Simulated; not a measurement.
System: SnO₂, space group P4_2/mnm (No. 136).

Input of the run:
```
crystal:
  lattice:
    - [4.8273977793, 0.0, 0.0]
    - [0.0, 4.8273977793, 0.0]
    - [0.0, 0.0, 3.2382126336]
  atoms:
    - { symbol: Sn, position: [0.0, 0.0, 0.0] }
    - { symbol: Sn, position: [0.5, 0.5, 0.5] }
    - { symbol: O, position: [0.3065711035, 0.3065711035, 0.0] }
    - { symbol: O, position: [0.1934288965, 0.8065711035, 0.5] }
    - { symbol: O, position: [0.6934288965, 0.6934288965, 0.0] }
    - { symbol: O, position: [0.8065711035, 0.1934288965, 0.5] }
basis:
  ecutwfc: 420
kpoints:
  mp_grid: { grid: [6, 6, 8] }
hamiltonian:
  xc: pbe
scf:
  occupations: { method: fixed }
output:
  eigenvalues: true
phonons:
  method: dfpt
  dielectric: true
  rigid_motions: translations
  raman: true
  eigenvectors: true
```

Run as:
```bash
dft run input.yaml --threads 2 --pin off --max-ram 6144MiB --backend cpu --events-out ev --progress --plain --runs-dir out
```

Method: Born effective charges by linear response at the zone centre, in units of the proton charge, Cartesian axes of the given cell; plane waves with PAW datasets. Level: PBE, no spin polarisation.

wave cutoff 420 eV; k mesh 6×6×8; occupations fixed; pressure 0 GPa.

Describe the result: the mean Born effective charge of each atom. The cases: Sn 1; Sn 2; O 1; O 2; O 3; O 4.

Sn 1 and Sn 2 share the largest size, 4.30 e, and the charges add up to 0.00 e. Sn 1 and Sn 2 are equally anisotropic; for Sn 1: its diagonal components run from 4.17 to 4.57 e. The Born charge xx, in e, is 4.165 for Sn 1, 4.165 for Sn 2, −2.083 for O 1, −2.083 for O 2, −2.083 for O 3 and −2.083 for O 4. The Born charge zz, in e, is 4.573 for Sn 1, 4.573 for Sn 2, −2.286 for O 1, −2.286 for O 2, −2.286 for O 3 and −2.286 for O 4.

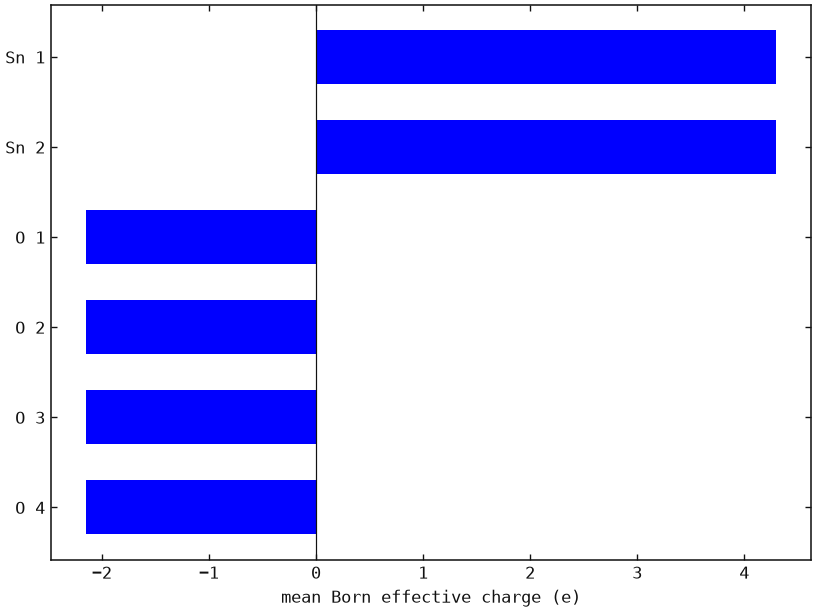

Note: a crossing between the sampled k points may be missed; response not fully shown to be converged on the k mesh.

A run of the PBE phonon calculation behind this took 12 min of wall time on 2 threads of Arm Neoverse V2, with a peak memory of 1.7 GiB. The host was shared, and the program was a development build.
